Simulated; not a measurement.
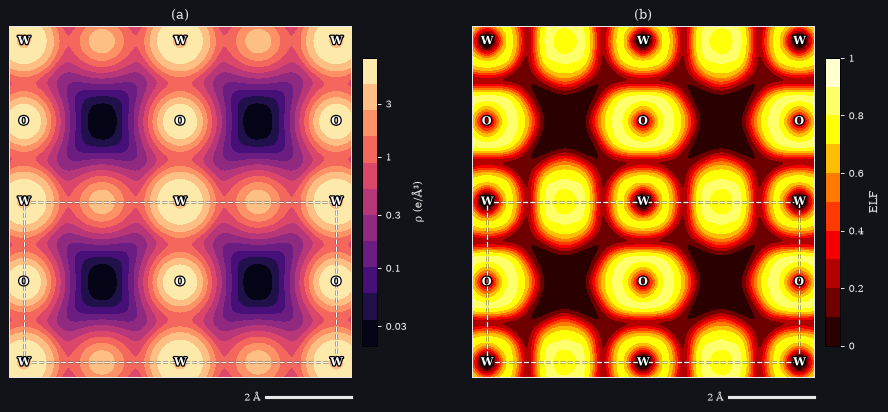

The picture shows: WO3. (a) valence pseudo-density; (b) ELF on the (100) plane of the conventional cell.

Space group P6/mmm.

The calculation used an electronic-structure code, DFT PBEsol, scalar-relativistic, plane waves, PAW.

The density is the valence pseudo-density of a PAW calculation; it isn't the true density close to the nuclei.

Describe what can be read from this map.

Answer.
- Atoms in the plane: W and O.
- Atoms just off the plane (O, 0.5 Å away) can leave unmarked features too.
- W–O (1.90 Å): ρ is about 1.1 e/Å³ halfway; the ELF peaks at about 0.80 in the valence shell of O, 0.6 Å from its nucleus, and drops to about 0.25 between the two atoms.
- Between the atoms the lowest density in this plane is 0.02 e/Å³.
- The features right at W lie inside the PAW spheres, where the map follows smoothed inner orbitals and isn't to be read closely.

Cost: the PBEsol cell relaxation behind this (12 atoms in its input) took 54 s (wall time) on 4 threads of Arm Neoverse V1, with a peak memory of 0.74 GiB. The host was shared, and the program was a development build.
